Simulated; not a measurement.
**Run report: Ni₃Ge, phonon calculation**

Ni₃Ge (4 atoms in the cell), computed with DFT LDA, scalar-relativistic, plane waves, PAW, no spin polarisation.

The structure derives from a Materials Project entry. It belongs to a series of runs on one base structure; here: phonons at volume × 1.02. Figures and captions count atoms from 1; the log counts them from 0 in places.

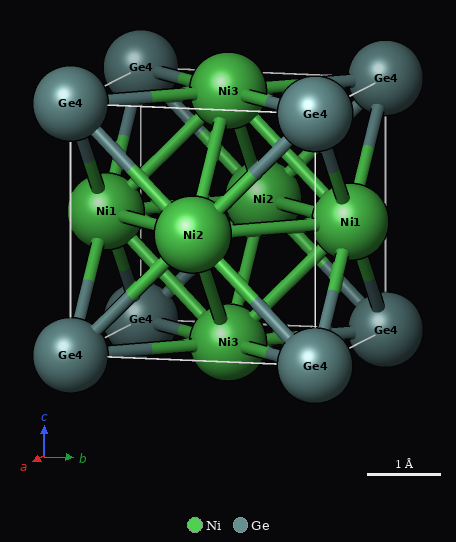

Figure 1. The structure as given in the input (ball-and-stick view of the cell of the calculation, seen slightly off an axis; atoms are numbered from 1 in the order of the input). An atom can appear more than once, as a periodic image.

Summary:

| quantity | value |
| --- | --- |
| outcome | converged |
| space group (tolerance 0.01 Å) | Pm-3m (221) |
| electrons treated | 68 |
| free energy | −21537.3376 eV |
| Fermi energy | 18.723 eV |
| gap on the k-point mesh | none (metallic) |
| hardware | 2 threads of Arm Neoverse V2, 24 GiB of memory available, shared host |
| wall time | 2.2 min (CPU time 4.2 min) |
| peak memory | 2.2 GiB |

Notes:

Results are sensitive to the k-point mesh. The run has no spin polarisation, so a magnetic state may lie lower.

Input file:
```yaml
crystal:
  lattice:
    - [3.5136576012, 0.0, 0.0]
    - [0.0, 3.5136576012, 0.0]
    - [0.0, 0.0, 3.5136576012]
  atoms:
    - { symbol: Ni, position: [0.5, 0.0, 0.5] }
    - { symbol: Ni, position: [0.0, 0.5, 0.5] }
    - { symbol: Ni, position: [0.5, 0.5, 0.0] }
    - { symbol: Ge, position: [0.0, 0.0, 0.0] }
basis:
  ecutwfc: 420
kpoints:
  mp_grid: { grid: [12, 12, 12] }
hamiltonian:
  xc: lda
scf:
  occupations: { method: fermi_dirac, width: 0.15 }
output:
  eigenvalues: true
phonons:
  method: dfpt
  eigenvectors: true
```

Launch command:
```bash
dft run input.yaml --threads 2 --pin off --max-ram 6144MiB --backend cpu --events-out ev --progress --plain --runs-dir out
```

Output:
```
zone centre: on kpoints.mp_grid the ground state, and the responses unless they are solved on pairs of k-points, stand on 343 of the mesh's 1728 k-points, reduced under 8 symmetry operations, with k and −k counted as one. Each operation leaves every solved displacement unchanged or reverses it
Engine: dft, aarch64-unknown-linux-gnu
Pseudopotentials: kind: paw
Pseudopotential: Ni, paw, valence charge 18, recommended cutoff 420 eV (normal), Ni.paw
Pseudopotential: Ge, paw, valence charge 14, recommended cutoff 420 eV (normal), Ge.paw
Functional definition: SPW92
  exchange = slater_x
  correlation = pw_c
Crystal: 4 atoms, lattice volume = 43.379 Å³
Basis set: ecut = 420 eV, 847 PW (Γ), exchange–correlation on 48×48×48 points (8 copies of the dense FFT grid, shifted against one another)
Bands: 41, of which v1, the nominal top of the filled ones, is band 34 counted from 1 (33 counted from 0)
Symmetry: 48 space group operations
k-points: 343 of 1728 (irreducible under 8 space group operations)
Non-local potential: Ni, projectors of the file, l = 0: 3, l = 1: 2, l = 2: 3, l = 3: 1
Non-local potential: Ge, projectors of the file, l = 0: 2, l = 1: 2, l = 2: 3, l = 3: 1
PAW form: soft (Blöchl's): semilocal exchange-correlation on the pseudo side does not see the compensation charge
PAW frozen core: Ni, regenerated for the run's functional, and the local potential with it (the file was generated under x = pbe(κ = 0.804, μ = 0.2195149727645171), c = pbe(β = 0.06672455060314922))
PAW frozen core: Ge, regenerated for the run's functional, and the local potential with it (the file was generated under x = pbe(κ = 0.804, μ = 0.2195149727645171), c = pbe(β = 0.06672455060314922))
PAW one-centre angular grid: Ni, 590 points (default); XC on 64 Gauss nodes
PAW one-centre angular grid: Ge, 590 points (default); XC on 64 Gauss nodes
Initial density: superposition of atomic densities (neutral atoms: chi_scale 0, normalization atom), corrected by the library's trained network
Initial wavefunctions: pseudopotential atomic-orbital guess
Functional: x = slater, c = lda
SCF iter   1: F=—  HF=-21537.354522 eV  |F-HF|=—  |Δ(HF+E_count)|=         —  Δρ=2.03e-2  dr2=7.80e-2  ethr=1.77e-3  ⟨swp⟩=5.3  Hψ=44387  notcnv=0  defer=26
preconditioner: auto → Kerker (q_TF=auto, 2.941 Å⁻¹)  [metal: Δε(μ)=0.069 eV  Ē_g=13.394 eV  σ=0.150 eV  W_gap=0.12  n_scr=18 (ndim 8)  ℏωp=37.4 eV  f_vac=0.000  D(μ)=2.06/eV (n_scr^D=18)]
SCF iter   2: F=—  HF=-21537.338564 eV  |F-HF|=—  |Δ(HF+E_count)|=   1.60e-2  Δρ=5.05e-3  dr2=4.20e-3  ethr=1.15e-4  ⟨swp⟩=2.1  Hψ=25356  notcnv=0  defer=92
SCF iter   3: F=—  HF=-21537.337801 eV  |F-HF|=—  |Δ(HF+E_count)|=   7.63e-4  Δρ=1.74e-3  dr2=5.63e-4  ethr=6.18e-6  ⟨swp⟩=1.7  Hψ=14729  notcnv=0  defer=95
SCF iter   4: F=—  HF=-21537.337610 eV  |F-HF|=—  |Δ(HF+E_count)|=   1.91e-4  Δρ=3.56e-4  dr2=5.85e-5  ethr=8.28e-7  ⟨swp⟩=2.5  Hψ=22440  notcnv=0  defer=95
SCF iter   5: F=—  HF=-21537.337593 eV  |F-HF|=—  |Δ(HF+E_count)|=   1.64e-5  Δρ=2.52e-4  dr2=2.96e-5  ethr=8.60e-8  ⟨swp⟩=2.0  Hψ=16091  notcnv=0  defer=95
SCF iter   6: F=—  HF=-21537.337597 eV  |F-HF|=—  |Δ(HF+E_count)|=   3.38e-6  Δρ=3.67e-5  dr2=4.49e-7  ethr=4.35e-8  ⟨swp⟩=2.0  Hψ=17015  notcnv=0  defer=95
SCF iter   7: F=—  HF=-21537.337598 eV  |F-HF|=—  |Δ(HF+E_count)|=   1.54e-6  Δρ=1.62e-5  dr2=1.32e-7  ethr=6.61e-10  ⟨swp⟩=2.1  Hψ=24192  notcnv=0  defer=95
SCF iter   8: F=—  HF=-21537.337598 eV  |F-HF|=—  |Δ(HF+E_count)|=   4.58e-8  Δρ=5.13e-6  dr2=1.26e-8  ethr=1.95e-10  ⟨swp⟩=2.2  Hψ=17050  notcnv=0  defer=95
SCF iter   9: F=—  HF=-21537.337598 eV  |F-HF|=—  |Δ(HF+E_count)|=   3.86e-9  Δρ=1.52e-6  dr2=7.47e-10  ethr=1.85e-11  ⟨swp⟩=2.0  Hψ=20208  notcnv=0  defer=95
SCF iter  10: F=—  HF=-21537.337598 eV  |F-HF|=—  |Δ(HF+E_count)|=  2.29e-10  Δρ=3.76e-7  dr2=4.78e-11  ethr=1.10e-12  ⟨swp⟩=2.1  Hψ=22892  notcnv=0  defer=95
SCF iter  11: F=-21537.337598 eV  HF=-21537.337598 eV  |F-HF|=0.00e0  |Δ(HF+E_count)|=  7.28e-12  Δρ=1.21e-7  dr2=4.29e-12  ethr=1.00e-12  ⟨swp⟩=6.7  Hψ=65982  notcnv=0
SCF 1 converged in 11 iterations: F = -21537.337598 eV  dr2 = 4.29e-12
  greatest PAW one-centre occupation: 1.002 electrons in one spin orbital (limit 2), on the Ni atom at site 2 (counted from 0), in its partial waves of l = 1
```

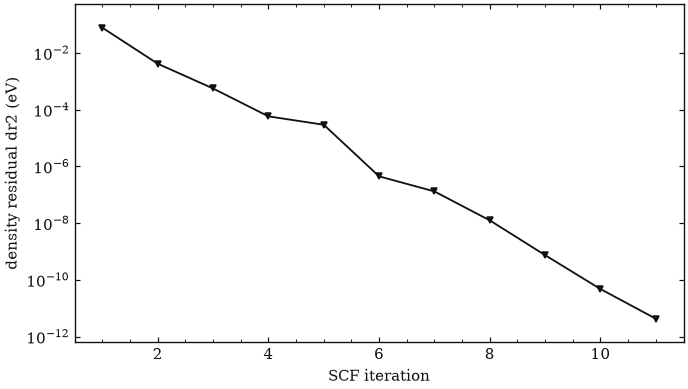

Figure 2. Convergence of the self-consistent field: density residual dr2 against the SCF iteration. The residual falls at every step.

```
DFPT response loops at Γ: preconditioner auto → Kerker (q_TF=auto, 2.941 Å⁻¹) (partly filled bands, converged f_vac=0.000); β = 1.00, the filter's whole step (`scf.mixing.beta` (0.50) is not read by the response loops under this deck's `scf.mixing.preconditioner`; to damp them name `kerker` or `kerker_dos`, under which they read `scf.mixing.beta`, and type it under 1.00, their step now; both keys bind the ground state too); Broyden in place of MSR1
SCF converged after 11 iterations
Free energy (F): -21537.337598 eV
Harris-Foulkes:  -21537.337598 eV  (|F-HF|=0.00e0)
Internal energy: -21537.171337 eV  (E = F + TS)
E sigma→0 (E₀):  -21537.254468 eV
Entropy (-TS):   -0.166261 eV (-41.565 meV/atom)
Fermi energy:    18.723306 eV
--- Per-component energies (eV) ---
  E_band       = -829.750830
  E_kinetic    = 972.014480
  E_local      = -12100.086299  (includes V_loc(G=0)·N_el)
  E_nonlocal   = 2344.747058
  E_hartree    = 5129.552906
  E_xc         = -332.862908
  E_vxc        = -398.843593  (∫ρ·V_xc dr)
  E_paw        = -6637.889660  (= ΣΔE_a)
  E_vpaw       = -1906.689847  (= ΣTr[D̂ρ^β])
  E_aug_tail   = 0.001800  (compensation charges beyond the density's cutoff)
  E_ewald      = -10915.859402
  E_core_change = 3.210688  (= ΣΔE_core)
  E_smearing   = -0.166261  (= −TS)
  E_closure    = 0.000000  (closes the sum)
  Σ components = -21537.337598   (vs F -21537.337598, Δ=0.00e0)
--- Band table (eV; the first three rows and the last of 343) ---
  k-point 0: bands = ["-83.6991", "-83.6625", "-83.6625", "-44.6073", "-44.6073", "-44.6073", "-44.5494", "-44.5494", "-44.5494", "-44.3895", "-44.3895", "-44.3895", "-6.1024", "-6.1024", "-6.0872", "-6.0872", "-6.0872", "5.9402", "13.6283", "14.7294", "14.7294", "15.1229", "15.1229", "15.1229", "17.1234", "17.1234", "17.1234", "17.6406", "17.6406", "17.6406", "18.0258", "18.0258", "18.3363", "18.6419", "18.6419", "18.6419", "22.6145", "25.6174", "25.6174", "29.1914", "29.1914"]
  k-point 1: bands = ["-83.6986", "-83.6631", "-83.6625", "-44.6060", "-44.6060", "-44.6055", "-44.5498", "-44.5498", "-44.5495", "-44.3915", "-44.3904", "-44.3904", "-6.1020", "-6.1005", "-6.0872", "-6.0872", "-6.0871", "6.0200", "13.6404", "14.5872", "14.7849", "15.1113", "15.1113", "15.1426", "16.8906", "16.8906", "17.1003", "17.3557", "17.7993", "17.7993", "18.0258", "18.0339", "18.3016", "18.6420", "18.7973", "18.7973", "22.8663", "25.6144", "25.8990", "28.9544", "29.0232"]
  k-point 2: bands = ["-83.6970", "-83.6647", "-83.6625", "-44.6022", "-44.6022", "-44.6004", "-44.5510", "-44.5510", "-44.5498", "-44.3974", "-44.3929", "-44.3929", "-6.1011", "-6.0954", "-6.0872", "-6.0872", "-6.0869", "6.2556", "13.5238", "14.2719", "14.9456", "15.0703", "15.0703", "15.1987", "16.5964", "16.5964", "16.9316", "17.0346", "17.8338", "17.8338", "17.9543", "18.0206", "18.2033", "18.6423", "19.3137", "19.3137", "23.2381", "25.6052", "26.7248", "28.3620", "28.3620"]
  k-point 342: bands = ["-83.6746", "-83.6746", "-83.6746", "-44.6310", "-44.6310", "-44.6310", "-44.5586", "-44.4947", "-44.4947", "-44.4947", "-44.3578", "-44.3578", "-6.1008", "-6.1008", "-6.1008", "-6.0611", "-6.0611", "9.4938", "14.4125", "14.4125", "14.4125", "14.7689", "14.7689", "14.7689", "16.3773", "16.3773", "16.3773", "17.2537", "17.2537", "17.2537", "17.4260", "17.4260", "18.0692", "18.4105", "18.4105", "18.4105", "19.3348", "22.8886", "22.8886", "22.8886", "36.0472"]
--- Phonons (Γ-DFPT): 3 representative perturbations + reference, on 343 of 1728 k-points (Σ response iterations 11) ---
  k mesh reduced under 8 symmetry operations, with k and −k counted as one. Each operation leaves every solved displacement unchanged or reverses it
  ASR residual: 1.067e-3 → 0.000e0 eV/Å²; symmetrization residual: 3.137e-6 eV/Å²
  ASR residual per site (eV/Å²): 1.07e-3 1.07e-3 1.07e-3 3.25e-7
  Γ frequencies (cm⁻¹): 0.00 0.00 0.00 166.74 166.74 166.74 189.48 189.48 189.48 291.90 291.90 291.90
  non-analytic LO–TO correction: not included (Born effective charges unavailable; polar crystals: no LO–TO splitting at Γ)
```

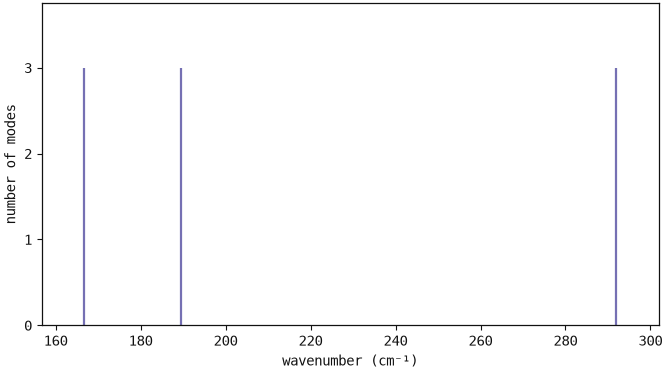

Figure 3. Optical phonons at the zone centre (no LO–TO term); neighbouring modes closer than 3 cm⁻¹ are counted in one stick. 9 modes from 167 to 292 cm⁻¹, none imaginary.

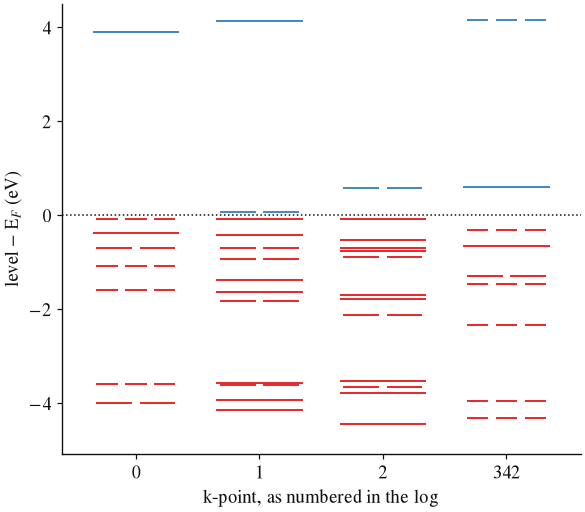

Figure 4. Kohn–Sham levels near the Fermi level (dotted) at the few k-points that the log prints; levels within 0.02 eV of each other stand side by side. The system is metallic on the full mesh.
